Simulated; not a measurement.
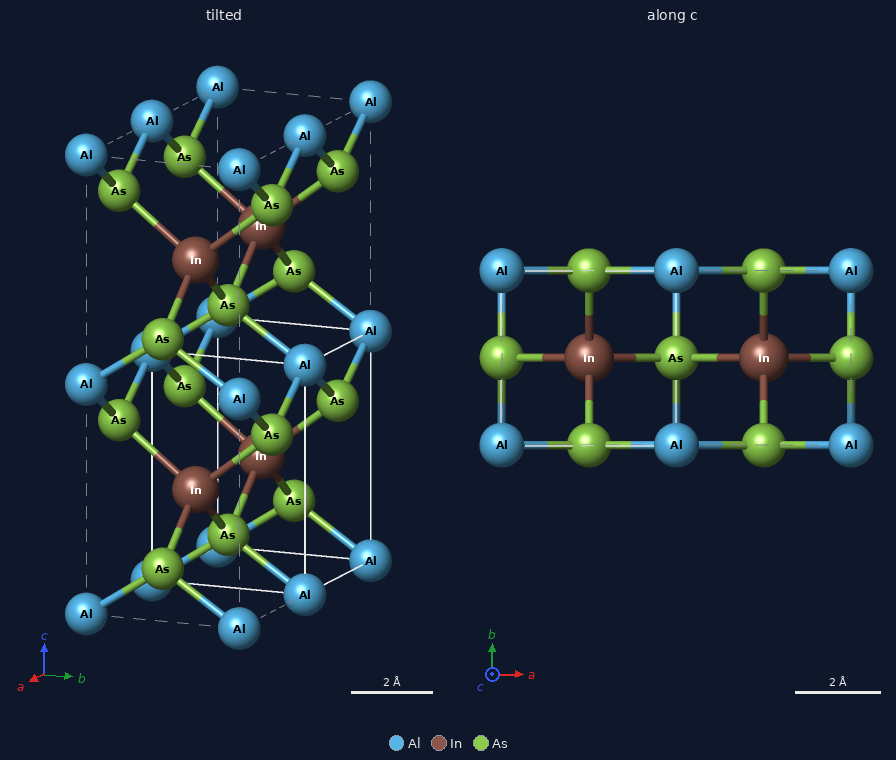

Ball-and-stick representation of a periodic structure, projected slightly off an axis and along the c axis. The solid frame is a single conventional unit cell within a 2×1×2 block. Cell: a = 4.154 Å, b = 4.154 Å, c = 5.873 Å, α = 90.00°, β = 90.00°, γ = 90.00°.

- The material is AlInAs2.
- The atoms follow space group P-4m2 (No. 115); the Bravais lattice is primitive tetragonal.
- One cell contains 1 Al, 1 In, 2 As, 4 atoms in all.
- Around each Al lie four As in a tetrahedral arrangement at about 2.5 Å. Each In atom has four As in a tetrahedral arrangement at about 2.6 Å around it. Each As atom has two Al and two In in a tetrahedral arrangement (about 2.5 Å to Al, 2.6 Å to In) around it.
- The bonds build a three-dimensional framework.

The initial geometry was a structure listed in the Materials Project, with elements exchanged, so it need not be a known form of the compound. The picture shows the end point of a geometry optimisation with the program, DFT PBEsol, scalar-relativistic, plane waves, PAW.

Time and hardware: a run of the PBEsol cell relaxation behind this (4 atoms in its input) took 45 s of wall time on one thread of Intel Xeon 6975P-C (Granite Rapids), with a peak memory of 0.48 GiB. The host was shared with other jobs. The program was a development build.
